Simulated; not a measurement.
## MoS2: single-point calculation (part 2 of 2)

MoS2 (R3m, 3 atoms in the cell); DFT LDA+U, scalar-relativistic, plane waves, PAW, Ueff = 4 eV on Mo atom 1 d, spin-polarised; cutoff 420 eV, 7×7×7 k-mesh, Gaussian smearing of 0.05 eV, collinear spins. The structure derives from an entry of the Crystallography Open Database. It belongs to a series of runs on one base structure; here: random orbitals: harmonics, high filling.

Geometry of the input (Å; fractional positions):
```
1.5815  0.9131  6.1233
-1.5815  0.9131  6.1233
0.0000  -1.8262  6.1233
Mo 0.0000  0.0000  0.0000
S  0.7484  0.7484  0.7484
S  0.5849  0.5849  0.5849
```

The program's output, continued:
```
SCF iter   1: F=—  HF=-6578.429682 eV  |F-HF|=—  |Δ(HF+E_count)|=         —  Δρ=8.55e-2 (↑8.55e-2 ↓4.25e-2)  dr2=9.97e0  dr2_m=8.08e-1  M=0.965 μB ∫|m|=1.130 μB  β_m=0.30  ethr=3.10e-3  ⟨swp⟩=6.1  Hψ=8894  notcnv=0
preconditioner: auto → Kerker (q_TF=auto, 2.423 Å⁻¹)  [metal: Δε(μ)=0.008 eV  Ē_g=10.377 eV  σ=0.050 eV  W_gap=0.09  n_scr=16 (ndim 8)  ℏωp=21.6 eV  f_vac=0.003  D(μ)=2.52/eV (n_scr^D=28)]
spin=Collinear: Kerker preconditioning applied to the charge; magnetization (m = ρ↑ − ρ↓) channel mixes plain (no charge-response kernel on spin).
SCF iter   2: F=—  HF=-6576.761829 eV  |F-HF|=—  |Δ(HF+E_count)|=    1.67e0  Δρ=5.29e-2 (↑5.29e-2 ↓2.93e-2)  dr2=2.60e0  dr2_m=4.47e-1  M=0.675 μB ∫|m|=1.106 μB  β_m=0.30  ethr=3.10e-3  ⟨swp⟩=3.3  Hψ=3742  notcnv=0  defer=67
SCF iter   3: F=—  HF=-6576.209212 eV  |F-HF|=—  |Δ(HF+E_count)|=   5.53e-1  Δρ=2.66e-2 (↑2.14e-2 ↓2.66e-2)  dr2=2.20e-1  dr2_m=2.38e-1  M=0.531 μB ∫|m|=1.117 μB  β_m=0.30  ethr=3.10e-3  ⟨swp⟩=3.2  Hψ=3321  notcnv=0  defer=67
SCF iter   4: F=—  HF=-6576.235747 eV  |F-HF|=—  |Δ(HF+E_count)|=   2.65e-2  Δρ=2.04e-2 (↑2.04e-2 ↓1.46e-2)  dr2=1.06e-1  dr2_m=1.35e-1  M=0.506 μB ∫|m|=1.088 μB  β_m=0.30  ethr=8.44e-4  ⟨swp⟩=2.7  Hψ=3334  notcnv=0  defer=76
SCF iter   5: F=—  HF=-6576.232403 eV  |F-HF|=—  |Δ(HF+E_count)|=   3.34e-3  Δρ=1.27e-2 (↑1.19e-2 ↓1.27e-2)  dr2=9.80e-3  dr2_m=7.20e-2  M=0.472 μB ∫|m|=1.086 μB  β_m=0.30  ethr=4.08e-4  ⟨swp⟩=2.1  Hψ=2528  notcnv=0  defer=76
SCF iter   6: F=—  HF=-6576.243966 eV  |F-HF|=—  |Δ(HF+E_count)|=   1.16e-2  Δρ=9.87e-3 (↑9.87e-3 ↓8.16e-3)  dr2=5.85e-3  dr2_m=3.89e-2  M=0.464 μB ∫|m|=1.070 μB  β_m=0.30  ethr=3.77e-5  ⟨swp⟩=2.5  Hψ=2603  notcnv=0  defer=76
SCF iter   7: F=—  HF=-6576.249474 eV  |F-HF|=—  |Δ(HF+E_count)|=   5.51e-3  Δρ=6.70e-3 (↑6.34e-3 ↓6.70e-3)  dr2=1.14e-3  dr2_m=2.05e-2  M=0.457 μB ∫|m|=1.064 μB  β_m=0.30  ethr=2.25e-5  ⟨swp⟩=2.1  Hψ=2589  notcnv=0  defer=76
Mixer restart at iter 7: flushing history
spin-set hold released at iteration 7 (site moments contracting): the magnetisation degrees of freedom join the quasi-Newton model from the next iteration; the mixer history was flushed
SCF iter   8: F=—  HF=-6576.252940 eV  |F-HF|=—  |Δ(HF+E_count)|=   3.47e-3  Δρ=4.83e-3 (↑4.70e-3 ↓4.83e-3)  dr2=4.43e-4  dr2_m=1.10e-2  M=0.455 μB ∫|m|=1.058 μB  β_m=0.65  ethr=4.38e-6  ⟨swp⟩=1.6  Hψ=2067  notcnv=0  defer=76
SCF iter   9: F=—  HF=-6576.257170 eV  |F-HF|=—  |Δ(HF+E_count)|=   4.23e-3  Δρ=4.51e-4 (↑1.91e-4 ↓4.51e-4)  dr2=1.31e-4  dr2_m=4.48e-5  M=0.442 μB ∫|m|=1.040 μB  β_m=0.66  ethr=1.70e-6  ⟨swp⟩=2.0  Hψ=2654  notcnv=0  defer=76
SCF iter  10: F=—  HF=-6576.257183 eV  |F-HF|=—  |Δ(HF+E_count)|=   1.28e-5  Δρ=1.59e-4 (↑1.35e-4 ↓1.59e-4)  dr2=2.63e-5  dr2_m=8.09e-6  M=0.441 μB ∫|m|=1.038 μB  β_m=0.83  ethr=5.04e-7  ⟨swp⟩=1.8  Hψ=2023  notcnv=0  defer=76
SCF iter  11: F=—  HF=-6576.257188 eV  |F-HF|=—  |Δ(HF+E_count)|=   4.52e-6  Δρ=3.71e-5 (↑3.71e-5 ↓2.98e-5)  dr2=7.85e-6  dr2_m=1.46e-7  M=0.441 μB ∫|m|=1.036 μB  β_m=0.92  ethr=1.01e-7  ⟨swp⟩=2.0  Hψ=2375  notcnv=0  defer=76
SCF iter  12: F=—  HF=-6576.257187 eV  |F-HF|=—  |Δ(HF+E_count)|=   8.53e-7  Δρ=1.38e-5 (↑1.38e-5 ↓1.34e-5)  dr2=1.49e-6  dr2_m=2.31e-8  M=0.441 μB ∫|m|=1.036 μB  β_m=0.96  ethr=3.02e-8  ⟨swp⟩=1.1  Hψ=1532  notcnv=0  defer=76
SCF iter  13: F=—  HF=-6576.257187 eV  |F-HF|=—  |Δ(HF+E_count)|=   2.28e-7  Δρ=5.68e-6 (↑5.68e-6 ↓4.17e-6)  dr2=5.09e-8  dr2_m=9.43e-9  M=0.441 μB ∫|m|=1.036 μB  β_m=0.96  ethr=3.85e-10  ⟨swp⟩=12.4  Hψ=11561  notcnv=0
Mixer restart at iter 13: flushing history
SCF iter  14: F=—  HF=-6576.259849 eV  |F-HF|=—  |Δ(HF+E_count)|=         —  Δρ=1.41e-5 (↑1.41e-5 ↓1.13e-5)  dr2=1.33e-6  dr2_m=1.24e-8  M=0.441 μB ∫|m|=1.036 μB  β_m=0.96  ethr=1.96e-10  ⟨swp⟩=3.1  Hψ=3047  notcnv=0
SCF iter  15: F=—  HF=-6579.733134 eV  |F-HF|=—  |Δ(HF+E_count)|=    3.47e0  Δρ=2.61e-2 (↑1.75e-2 ↓2.61e-2)  dr2=1.52e0  dr2_m=7.38e-2  M=0.000 μB ∫|m|=0.699 μB  β_m=0.03  ethr=1.96e-10  ⟨swp⟩=7.3  Hψ=7631  notcnv=0
SCF iter  16: F=—  HF=-6579.727380 eV  |F-HF|=—  |Δ(HF+E_count)|=   5.75e-3  Δρ=2.52e-2 (↑1.69e-2 ↓2.52e-2)  dr2=1.39e0  dr2_m=7.21e-2  M=0.000 μB ∫|m|=0.689 μB  β_m=0.01  ethr=1.96e-10  ⟨swp⟩=5.1  Hψ=6156  notcnv=0  defer=1
SCF iter  17: F=—  HF=-6579.717704 eV  |F-HF|=—  |Δ(HF+E_count)|=   9.68e-3  Δρ=2.46e-2 (↑1.65e-2 ↓2.46e-2)  dr2=1.31e0  dr2_m=6.97e-2  M=0.000 μB ∫|m|=0.682 μB  β_m=0.05  ethr=1.96e-10  ⟨swp⟩=5.0  Hψ=5144  notcnv=0  defer=1
SCF iter  18: F=—  HF=-6579.622603 eV  |F-HF|=—  |Δ(HF+E_count)|=   9.51e-2  Δρ=1.96e-2 (↑1.44e-2 ↓1.96e-2)  dr2=6.97e-1  dr2_m=6.31e-2  M=0.000 μB ∫|m|=0.665 μB  β_m=0.15  ethr=1.96e-10  ⟨swp⟩=6.2  Hψ=7100  notcnv=0  defer=1
SCF iter  19: F=—  HF=-6579.548038 eV  |F-HF|=—  |Δ(HF+E_count)|=   7.46e-2  Δρ=1.39e-2 (↑1.39e-2 ↓1.25e-2)  dr2=1.12e-1  dr2_m=6.44e-2  M=0.000 μB ∫|m|=0.655 μB  β_m=0.32  ethr=1.96e-10  ⟨swp⟩=7.1  Hψ=7880  notcnv=0  defer=1
SCF iter  20: F=—  HF=-6579.717998 eV  |F-HF|=—  |Δ(HF+E_count)|=   1.70e-1  Δρ=1.44e-2 (↑1.44e-2 ↓9.21e-3)  dr2=5.95e-2  dr2_m=5.50e-2  M=-0.000 μB ∫|m|=0.553 μB  β_m=0.78  ethr=1.96e-10  ⟨swp⟩=6.2  Hψ=7527  notcnv=0  defer=68
SCF iter  21: F=—  HF=-6579.846597 eV  |F-HF|=—  |Δ(HF+E_count)|=   1.29e-1  Δρ=6.69e-3 (↑6.69e-3 ↓5.19e-3)  dr2=1.05e-2  dr2_m=1.54e-2  M=0.000 μB ∫|m|=0.296 μB  β_m=0.89  ethr=1.96e-10  ⟨swp⟩=6.8  Hψ=7482  notcnv=0  defer=81
SCF iter  22: F=—  HF=-6579.886439 eV  |F-HF|=—  |Δ(HF+E_count)|=   3.98e-2  Δρ=1.58e-3 (↑8.23e-4 ↓1.58e-3)  dr2=1.87e-3  dr2_m=6.13e-4  M=0.000 μB ∫|m|=0.077 μB  β_m=0.95  ethr=1.96e-10  ⟨swp⟩=6.0  Hψ=7153  notcnv=0  defer=84
SCF iter  23: F=—  HF=-6579.889056 eV  |F-HF|=—  |Δ(HF+E_count)|=   2.62e-3  Δρ=3.63e-4 (↑2.85e-4 ↓3.63e-4)  dr2=4.53e-5  dr2_m=4.40e-5  M=0.000 μB ∫|m|=0.020 μB  β_m=0.97  ethr=1.96e-10  ⟨swp⟩=5.7  Hψ=5749  notcnv=0  defer=84
SCF iter  24: F=—  HF=-6579.889396 eV  |F-HF|=—  |Δ(HF+E_count)|=   3.40e-4  Δρ=1.25e-4 (↑1.25e-4 ↓9.19e-5)  dr2=1.25e-6  dr2_m=5.42e-6  M=0.000 μB ∫|m|=0.005 μB  β_m=0.99  ethr=1.96e-10  ⟨swp⟩=4.4  Hψ=4610  notcnv=0  defer=84
SCF iter  25: F=—  HF=-6579.889426 eV  |F-HF|=—  |Δ(HF+E_count)|=   2.96e-5  Δρ=3.36e-5 (↑2.52e-5 ↓3.36e-5)  dr2=8.83e-7  dr2_m=3.51e-7  M=0.000 μB ∫|m|=0.001 μB  β_m=0.99  ethr=1.96e-10  ⟨swp⟩=4.1  Hψ=4323  notcnv=0  defer=84
SCF iter  26: F=—  HF=-6579.889427 eV  |F-HF|=—  |Δ(HF+E_count)|=   9.82e-7  Δρ=8.16e-6 (↑3.88e-6 ↓8.16e-6)  dr2=1.53e-7  dr2_m=7.95e-9  M=0.000 μB ∫|m|=0.000 μB  β_m=1.00  ethr=1.96e-10  ⟨swp⟩=3.1  Hψ=3046  notcnv=0  defer=84
iter 27 did not close the SCF: its close was put off for a magnetic moment that had not settled (scf_convergence_deferred on its scf_iter line)
SCF iter  27: F=-6579.889427 eV  HF=-6579.889427 eV  |F-HF|=3.96e-9  |Δ(HF+E_count)|=   2.40e-8  Δρ=2.01e-6 (↑1.65e-6 ↓2.01e-6)  dr2=1.21e-8  dr2_m=4.54e-10  M=0.000 μB ∫|m|=0.000 μB  β_m=1.00  ethr=1.96e-10  ⟨swp⟩=13.3  Hψ=10286  notcnv=0
iter 28 did not close the SCF: its close was put off for a magnetic moment that had not settled (scf_convergence_deferred on its scf_iter line)
SCF iter  28: F=-6579.889427 eV  HF=-6579.889427 eV  |F-HF|=2.11e-9  |Δ(HF+E_count)|=  3.77e-10  Δρ=8.03e-7 (↑8.03e-7 ↓5.95e-7)  dr2=3.58e-9  dr2_m=4.43e-11  M=0.000 μB ∫|m|=0.000 μB  β_m=1.00  ethr=4.64e-11  ⟨swp⟩=5.8  Hψ=8487  notcnv=0
SCF iter  29: F=-6579.889427 eV  HF=-6579.889427 eV  |F-HF|=6.82e-11  |Δ(HF+E_count)|=  2.51e-10  Δρ=3.06e-7 (↑3.06e-7 ↓2.00e-7)  dr2=1.64e-10  dr2_m=2.22e-11  M=0.000 μB ∫|m|=0.000 μB  ethr=1.38e-11  ⟨swp⟩=5.4  Hψ=7824  notcnv=0
WARN: the starting moments were not kept: the SCF closed with an absolute magnetisation of 1.1e-5 μB, where they sum to 2 μB in size (1 site). That is at most 0.1 of that sum. Measured as dr2_m measures the in/out step, that magnetisation stands 1.9e-11 eV from none, at or under the dr2_threshold of 1.0e-7 eV: it is no larger than a step whose dr2_m would equal this threshold. The system may hold no moment; this SCF shows only that its start led to no more than that. To try another start: raise the starting moments (crystal.atoms[].spin, magnetization.per_species, magnetization.initial_magnetization, or on a non-collinear deck that types none of these the spinor_matrix: blocks that start its atoms; where the total moment is fixed, keep their sum and leave initial_magnetization as it is; typed ones take the place of any that the run laid by itself, positive ones on a crystal's lanthanoids without a Hubbard term where scf.initial_density.shell_occupations: [] is typed) or, if the notice of its spin-set hold's release reads "site moments contracting" or "site moments show no strong build", lengthen the hold (scf.mixing.spin_hold: { on: { confirm: 4 } }). Each may lead to a state that holds a moment. A second SCF, from the converged charge density, with the starting moments and any scf.initial_density.shell_occupations laid on it anew, would have followed, and was not run: the deck does not ask for one (magnetization.retry_lost_moments is false, the default). To let it run, set magnetization.retry_lost_moments: true and run the deck again, where that key's refused combinations let it; where memory then withholds it, that run's warning says so.
WARN: hamiltonian.hubbard: on 2 of 2 specified blocks the occupation matrix of this SCF's result fails the test of the specified filling. At site 0 ↑ (sites count from 0 in the list of atoms of the cell that this SCF solves) the least filled combination of the orbitals specified full has occupation 0.532, and the fullest combination of the orbitals specified empty has occupation 0.614; the filling counts as kept where the first is at least 0.75 and exceeds the second by more than 0.25. The same holds at site 0 ↓. The state of this SCF's result may not hold the specified filling, though these bounds can also misjudge a state that does. This warning does not say which state is lower in energy, or whether the specified filling is a self-consistent state at all; see hamiltonian.hubbard.sites[].starting_ns, Limitations, and scf.initial_density.shell_occupations in the input reference
SCF 1 converged in 29 iterations: F = -6579.889427 eV  dr2 = 1.64e-10
  greatest PAW one-centre occupation: 0.999 electrons in one spin orbital (limit 2), on the Mo atom at site 0 (counted from 0), in its partial waves of l = 0
SCF converged after 29 iterations
Magnetization: 0.0000 μB (13.0000 up, 13.0000 down)
Absolute magnetization: 0.0000 μB (∫|ρ↑−ρ↓|, with the PAW one-centre terms)
Spin contamination: 0.0000 ħ² per cell (⟨S²⟩ above its minimum at these occupations)
Per-site moments (μB) at R_I (Å): [(4.298590213672924e-6, 0.9752095162014335), (-2.205659047428996e-6, 0.9752095162014335), (-2.2097964447500115e-6, 0.9753699509158852)]
Free energy (F): -6579.889427 eV
Harris-Foulkes:  -6579.889427 eV  (|F-HF|=6.82e-11)
Internal energy: -6579.889427 eV  (E = F + TS)
E sigma→0 (E₀):  -6579.889427 eV
Fermi energy:    11.219579 eV
--- Per-component energies (eV) ---
  E_band       = -160.223328
  E_kinetic    = 660.587463
  E_local      = -2037.775412  (includes V_loc(G=0)·N_el)
  E_nonlocal   = 206.622999
  E_hartree    = 788.115353
  E_xc         = -377.061729
  E_vxc        = -406.888085  (∫ρ·V_xc dr)
  E_hubbard    = 4.933642  (on-site DFT+U / exact-exchange correction)
  E_vhub       = -0.627278  (the Hubbard potential's part of the band-sum identity)
  E_paw        = -4227.033479  (= ΣΔE_a)
  E_vpaw       = -158.374283  (= ΣTr[D̂ρ^β])
  E_aug_tail   = 0.000020  (compensation charges beyond the density's cutoff)
  E_ewald      = -1599.057495
  E_core_change = 0.779211  (= ΣΔE_core)
  E_smearing   = -0.000000  (= −TS)
  E_closure    = -0.000000  (closes the sum)
  Σ components = -6579.889427   (vs F -6579.889427, Δ=0.00e0)
--- Specified on-site occupations, and those of the state reported ---
  electrons in the specified blocks: 2.1000 specified, 5.2473 found
  site 0 (l=d) ↓: largest change of an orbital's occupation 0.5939; electrons 0.1000 specified, 2.6236 found; spectral distance 1.1346
  site 0 (l=d) ↑: largest change of an orbital's occupation 0.5939; electrons 2.0000 specified, 2.6236 found; spectral distance 0.9951
--- Forces (eV/Å), atoms counted from 1 ---
  atom   1  Mo     0.00000000     0.00000000    -0.00096042
  atom   2  S      0.00000000     0.00000000     0.80644171
  atom   3  S     -0.00000000    -0.00000000    -0.80548131
  max |Σ_I F_I| component: 2.61e-8 eV/Å
--- Stress (GPa, compression-positive) ---
       -1.050037       0.000000       0.000000
        0.000000      -1.050037      -0.000000
        0.000000      -0.000000       6.042515
  P = ⅓ Tr σ = 1.3141 GPa (13.141 kbar)
--- Band table (eV; the first three rows and the last of 88) ---
  k-point 0 ↑: bands = ["-50.5008", "-24.7162", "-24.5283", "-24.5283", "-4.3127", "-2.4467", "3.6201", "7.0700", "7.0700", "8.4369", "8.4369", "9.5572", "9.7211", "12.9578", "12.9578", "13.3970", "13.3970", "16.1618"]
  k-point 1 ↑: bands = ["-50.4922", "-24.6998", "-24.6100", "-24.5466", "-3.9975", "-2.3599", "3.9688", "6.5162", "7.4089", "7.5801", "7.9905", "9.4658", "9.8832", "12.5453", "12.9427", "13.0592", "13.4724", "17.4325"]
  k-point 2 ↑: bands = ["-50.4736", "-24.7893", "-24.6628", "-24.5875", "-3.2051", "-2.1460", "4.3944", "5.8657", "6.3533", "7.2384", "8.2381", "8.9417", "9.1996", "12.0938", "12.5221", "13.7601", "14.2280", "18.0441"]
  k-point 43 ↓: bands = ["-50.4924", "-24.6998", "-24.6100", "-24.5466", "-3.7890", "-2.7085", "4.8243", "6.5096", "6.8134", "7.3920", "8.0204", "8.7380", "10.2080", "12.7793", "12.9287", "13.0482", "13.5768", "17.4999"]
Occupation matrices written to [file]
--- Löwdin populations: 3 sites ---
  site symbol       q [e]    m [muB]
     0     Mo     13.7452     0.0000
     1      S      6.0224    -0.0000
     2      S      6.0259    -0.0000
  spilling = 0.007944 (of n_electrons = 26.000000)
--- Occupation matrices: 1 shell (run DFT+U table (all-electron-ortho-atomic); ε = 5.21e-4) ---
  Mo0 d_4D: site group C3v (3m)
  Mo0 d_4D up     Tr n = 2.6236  λ = 0.472 0.472 0.532 0.532 0.614  [2× xz 0.50 E(1.00) | 2× x2-y2 0.50 E(1.00) | z2 1.00 A1(1.00)]
  Mo0 d_4D dn     Tr n = 2.6236  λ = 0.472 0.472 0.532 0.532 0.614  [2× xz 0.50 E(1.00) | 2× x2-y2 0.50 E(1.00) | z2 1.00 A1(1.00)]
  specified occupation → Mo0 d_4D up: matrix, ‖Δ‖_F = 1.0701, Tr Δ = -0.6236, displaced = 1.1870, d_λ = 0.9951; orbital distance = 1.2248
  specified occupation → Mo0 d_4D dn: matrix, ‖Δ‖_F = 1.1346, Tr Δ = -2.5236, displaced = 1.2618, d_λ = 1.1346; orbital distance = 0.0000
  Tr n, λ and their labels are of the run-group-symmetrised matrices; stabiliser: 12 of 12 elements of G0×{1,Θ} (closed), max defect 5.8e-6 at τ = 1.1e-4
```

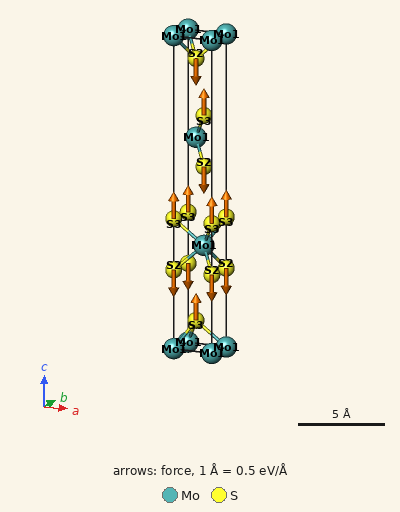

Fig. 1: Forces on the atoms as orange arrows (ball-and-stick view of the cell 3 times as large as that of the calculation, set on its symmetry axes, seen slightly off an axis; atoms are numbered from 1 in the order of the input). The largest act on S2, S3 (0.81 eV/Å). The geometry is not a stationary point of this energy.

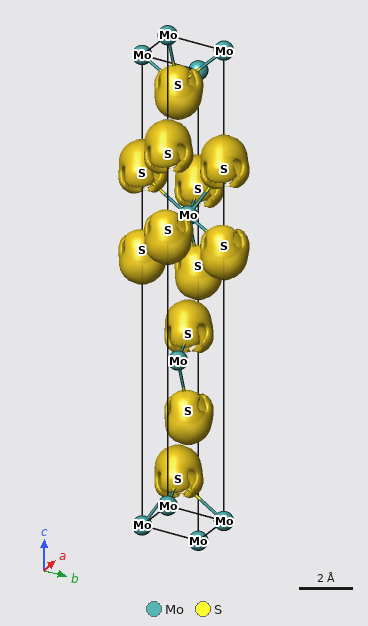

Fig. 2: Isosurface of the ELF at 0.8 (yellow), seen at an oblique angle. Core shells and regions of very low density are left out. Sticks mark near contacts. The outline is the cell set on symmetry axes. Values along some short contacts: Mo–S (2.36 Å): the ELF is about 0.45 at the midpoint. The fields are those of the smooth PAW valence density.

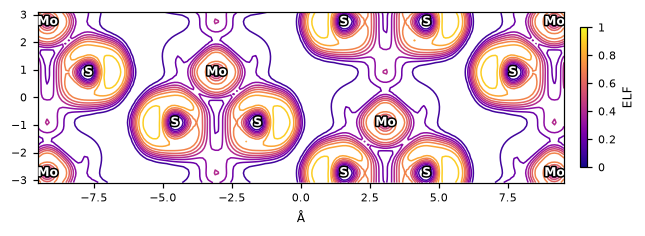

Fig. 3: ELF on the (110) plane of the conventional cell. The section cuts through Mo and S sites. Mo–S (2.36 Å): the ELF is about 0.45 at the midpoint. The strong features right at Mo lie inside the PAW spheres (semicore, d or f shells) and say nothing about bonding.

Run time: the run behind this (3 atoms in its input) needed 19 s on 2 threads of Arm Neoverse V2, with a peak memory of 0.41 GiB. The command was `dft run input.yaml --threads 2 --pin off --max-ram 3072MiB --backend cpu --events-out ev --progress --plain --runs-dir out`. The host was shared, so the time is rough. The program was a development build.
